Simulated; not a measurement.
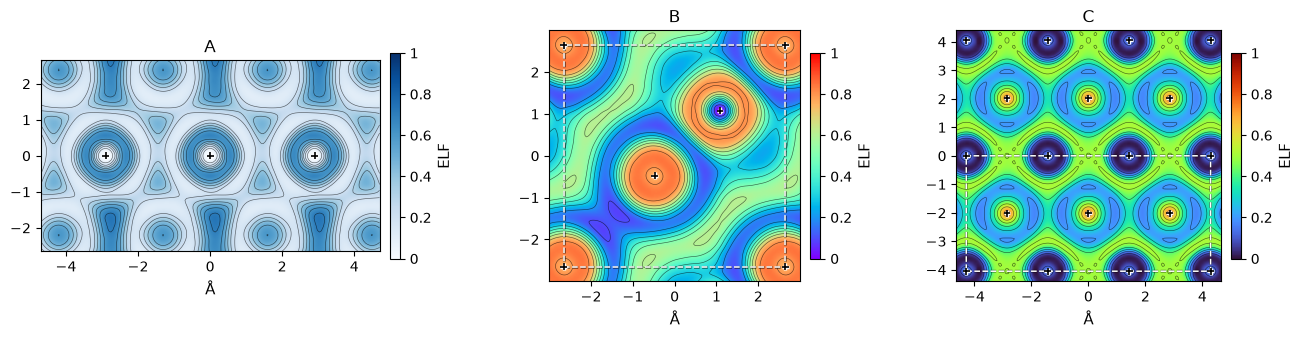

The electron localisation function of 3 systems, each on a plane through atoms (crosses mark nuclei in the plane).

Level of theory: DFT PBEsol, scalar-relativistic, plane waves, PAW.

System 1: AlNi, the (11̄0) plane of the calculation cell. Space group P4/mmm; a cell that goes back to a database of computed crystals (as listed there, or changed since), not necessarily the ambient phase; computed without spin polarisation.

System 2: Hf₂N, the (001) plane of the conventional cell. Space group P4₂/mnm; a cell that goes back to a database of computed crystals (as listed there, or changed since), not necessarily the ambient phase.

```yaml
crystal:
  lattice:
    - [5.29554, 0.00000, 0.00000]
    - [0.00000, 5.29554, 0.00000]
    - [0.00000, 0.00000, 3.22745]
  atoms:
    - { symbol: Hf, position: [0.29546, 0.29546, 0.00000] }
    - { symbol: Hf, position: [0.70454, 0.70454, 0.00000] }
    - { symbol: Hf, position: [0.79546, 0.20454, 0.50000] }
    - { symbol: Hf, position: [0.20454, 0.79546, 0.50000] }
    - { symbol: N, position: [0.00000, 0.00000, 0.00000] }
    - { symbol: N, position: [0.50000, 0.50000, 0.50000] }
```

System 3: Ti, the (010) plane of the conventional cell. Space group P-1; changed on purpose from its base cell (atom 1 (Ti) moved by (-0.200, -0.100) A along [1 1 0] and z); not relaxed (largest force 0.5 eV/Å); computed without spin polarisation.

```
Ti
1.0
     2.90044    0.00000    0.00000
    -1.45022    2.51185    0.00000
     0.00000    0.00000    4.59099
Ti
2
Direct
  0.79488 0.13852 0.73911
  0.20512 0.86148 0.26089
```

**Match each panel to its system.**

Panel A is system 3, Ti: the plane holds Ti. Panel B is system 2, Hf₂N: the plane holds Hf and N. Hf–N (2.21 Å): the ELF peaks at about 0.80 in the valence shell of N, 0.6 Å from its nucleus, and drops to about 0.15 between the two atoms; no shared electron pair shows on this line. Panel C is system 1, AlNi: the plane holds Al and Ni. Al–Ni (2.48 Å): the ELF is about 0.40 at the midpoint.

Wall time of the runs: PBEsol single point (2 runs, 2 to 6 atoms), 33 to 38 s each on 2 threads; PBEsol cell relaxation (6 atoms), 2.7 min on one thread. They ran on various AMD EPYC and Intel Xeon processors. Launch command of the longest: `dft run input.yaml --threads 1 --pin off --max-ram 2560MiB --backend cpu --events-out ev --progress --plain --runs-dir out`. The times give a sense of scale, and aren't a controlled comparison. The hosts were shared, so the times are rough. The program was a development build.
